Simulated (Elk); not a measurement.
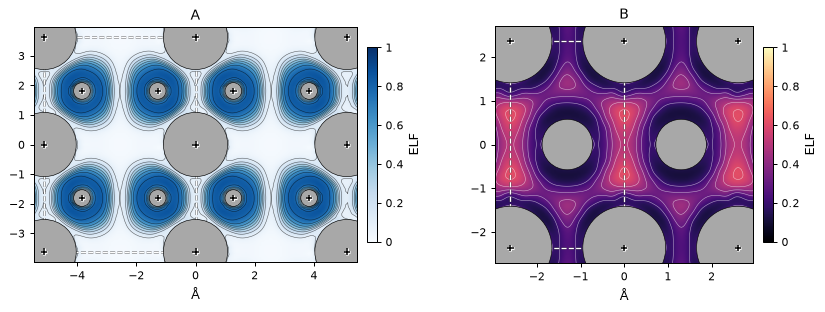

The electron localisation function of 2 systems, each on a plane through atoms (crosses mark nuclei in the plane; grey discs cover the cores).

Method: Elk 11.2.3 (patched build), DFT, PBE, all-electron APW+lo, Dirac cores, scalar-relativistic bands.

System 1: V, the (010) plane of the conventional cell. Space group P6₃/mmc; a cell that goes back to a database of computed crystals (as listed there, or changed since), not necessarily the ambient phase; computed without spin polarisation.

System 2: HfO₂, the (011) plane of the conventional cell. Space group Fm-3m.

```
Hf O
1.0
     5.11500    0.00000    0.00000
     0.00000    5.11500    0.00000
     0.00000    0.00000    5.11500
Hf O
4 8
Cartesian
  0.0000 0.0000 0.0000
  2.5575 2.5575 0.0000
  2.5575 0.0000 2.5575
  0.0000 2.5575 2.5575
  1.2788 1.2788 1.2788
  3.8363 3.8363 1.2788
  3.8363 1.2788 3.8363
  1.2788 3.8363 3.8363
  3.8363 1.2788 1.2788
  1.2788 3.8363 1.2788
  1.2788 1.2788 3.8363
  3.8363 3.8363 3.8363
```

### Which map belongs to which system?

Panel A is system 2, HfO₂: the plane holds Hf and O. Hf–O (2.21 Å): the ELF peaks at about 0.85 in the valence shell of O, 0.6 Å from its nucleus, and drops to about 0.15 between the two atoms: no shared electron pair shows on this line. Panel B is system 1, V: the plane holds V. V–V (2.60 Å): the ELF is about 0.25 at the midpoint; no shared electron pair shows on this line.

Of two timed runs behind this (inputs of 2 to 3 atoms), the shorter needed 68 s of wall time and the longer 84 s, on one thread of Arm Neoverse N1 or Intel Xeon 6975P-C (Granite Rapids). Launch command: `OMP_NUM_THREADS=1 elk`. The hosts were shared with other jobs, which can slow a run.
